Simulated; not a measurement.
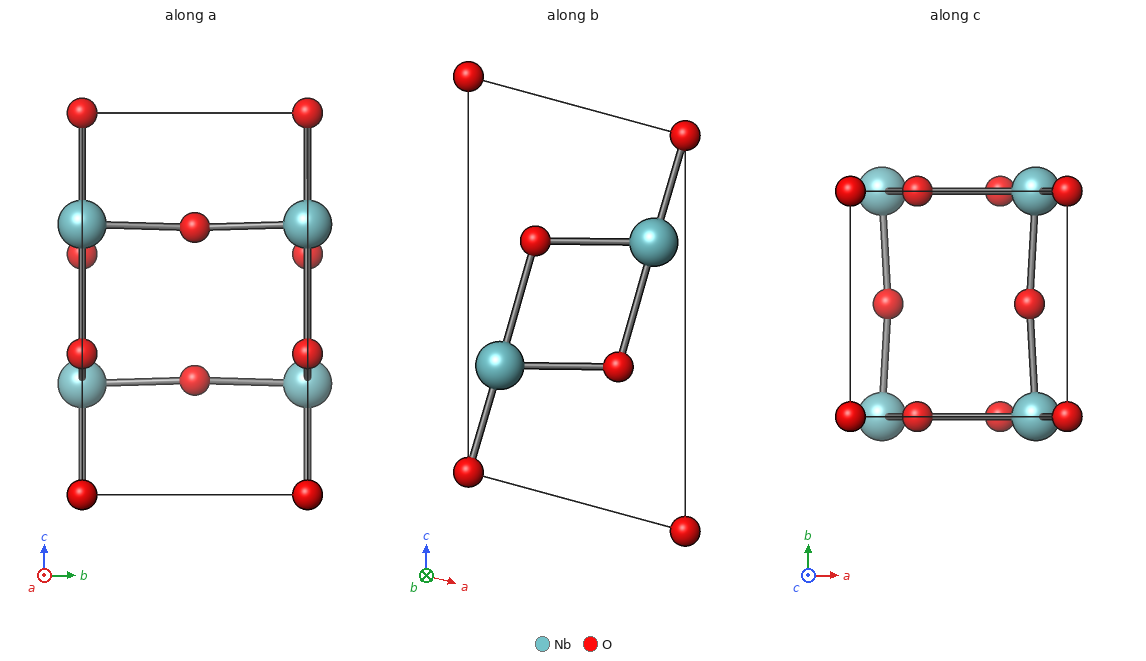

The structure above is drawn in ball-and-stick style and viewed along the a axis, along the b axis and along the c axis. The wireframe shows the conventional unit cell.

Cell parameters: a = 3.834 Å, b = 3.848 Å, c = 6.753 Å, α = 90.00°, β = 105.24°, γ = 90.00°.

Sticks join Nb–O up to 2.43 Å (cut-off distances).

The composition is Nb₂O₅.

Which space group does it belong to?

P2/m (No. 10), with Nb on 2m, O on 2n, O on 2m and O on 1a.

Describe the connectivity.

The bonds build a three-dimensional framework.

Its origin is a structure listed in the Materials Project, with elements exchanged, so it need not be a known form of the compound. The final geometry of a relaxation with the program, DFT PBEsol, scalar-relativistic, plane waves, PAW is shown.

Time and hardware: a run of the PBEsol cell relaxation behind this (7 atoms in its input) took 1.7 min (wall time) on 2 threads of AMD EPYC 7R43 (Zen 3), with a peak memory of 0.58 GiB. The host was shared with other jobs. The program was a development build.
